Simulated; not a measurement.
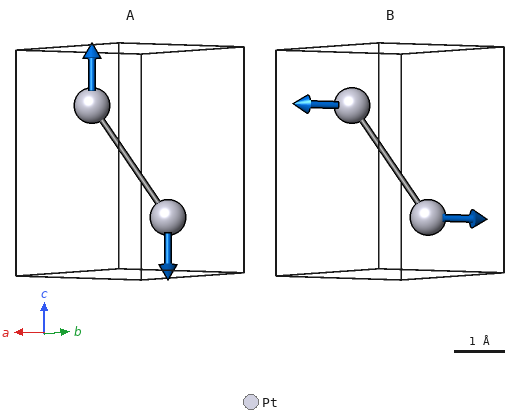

Modes of crystalline Pt relaxed at 18 GPa, space group P6₃/mmc (No. 194), at the zone centre (one member of each degenerate set). Displacements are drawn as blue arrows; their common scale and sign are arbitrary. The picture is a ball-and-stick view of the cell of the calculation, seen from a free direction.

The calculation used an electronic-structure code, DFT PBE, scalar-relativistic, plane waves, PAW.

The frequencies depend somewhat on the k-mesh and the smearing.

Which are infrared-active and which Raman-active?

Answer. A is B₁g, silent by symmetry (neither infrared- nor Raman-active) (201 cm⁻¹). B is E₂g, Raman-active by symmetry (45 cm⁻¹). The crystal has a centre of inversion, so no mode is both. In a metal the free carriers screen the infrared response.

Cost: the PBE phonon run behind this took 83 s on one thread of Arm Neoverse V1, with a peak memory of 1.2 GiB. The host was shared with other jobs. The program was a development build.
